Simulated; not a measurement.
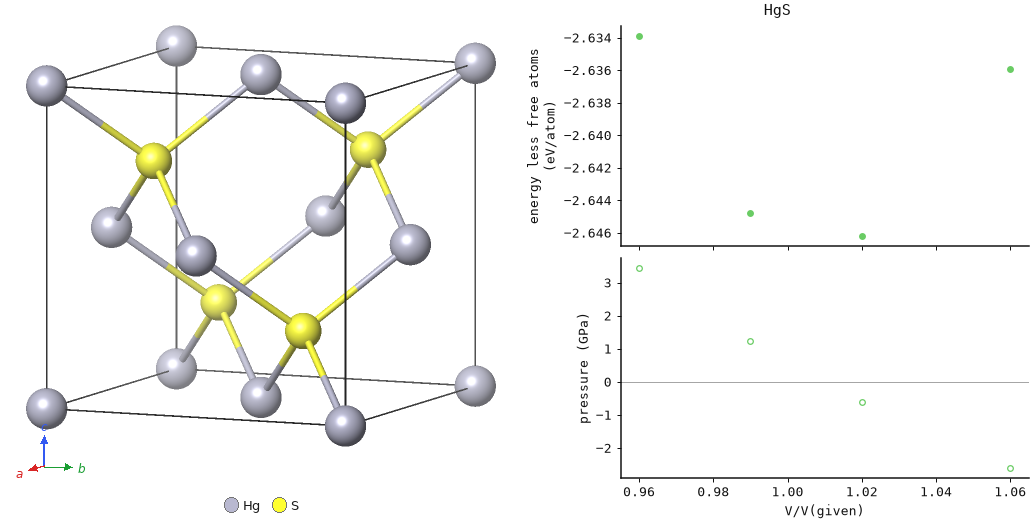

The picture above shows the energy less free atoms and pressure against V/V(given) for HgS, space group F-43m (No. 216). The conventional cell is drawn beside the plot.

The given structure:
```xyz
2
Lattice="0.0000 2.9290 2.9290 2.9290 0.0000 2.9290 2.9290 2.9290 0.0000" Properties=species:S:1:pos:R:3 pbc="T T T"
Hg    0.0000    0.0000    0.0000
S     4.3935    4.3935    4.3935
```

Computed with an electronic-structure code: periodic Kohn-Sham DFT of a crystal at fixed atoms, scaled to the stated factor times the given cell; pressure positive in compression, energy less spherical unpolarised free atoms. Level: PBEsol, no spin-orbit coupling.

- method: all-electron LAPW
- relativity: scalar
- k mesh: 8×8×8
- occupations: Fermi–Dirac
- smearing width: 0.02 eV
- basis error target: 1 (meV/atom)
- nucleus: Gaussian

V(given) is 25.13 Å³/atom.

Where is the energy less free atoms lowest, and are there other minima?

Answer. The lowest computed point is at V/V(given) 1.02 (−2.6462 eV/atom), and no other minimum shows among the points.

Read off the course of the pressure.

Answer. It falls from 3.444 GPa at V/V(given) 0.96 to −2.603 GPa at 1.06, and changes sign near 1.01.

Limits of the calculation: no spin-orbit coupling on heavy atoms.

Cost: 4 timed runs behind this (inputs of 2 atoms) needed 14 to 16 s of wall time each, on one thread of Intel Xeon Platinum 8488C (Sapphire Rapids). Launch command: `dft run input.yaml --threads 1 --pin off --max-ram 3072MiB --backend cpu --events-out ev --progress --plain --runs-dir out`. The hosts were shared, and the program was a development build.
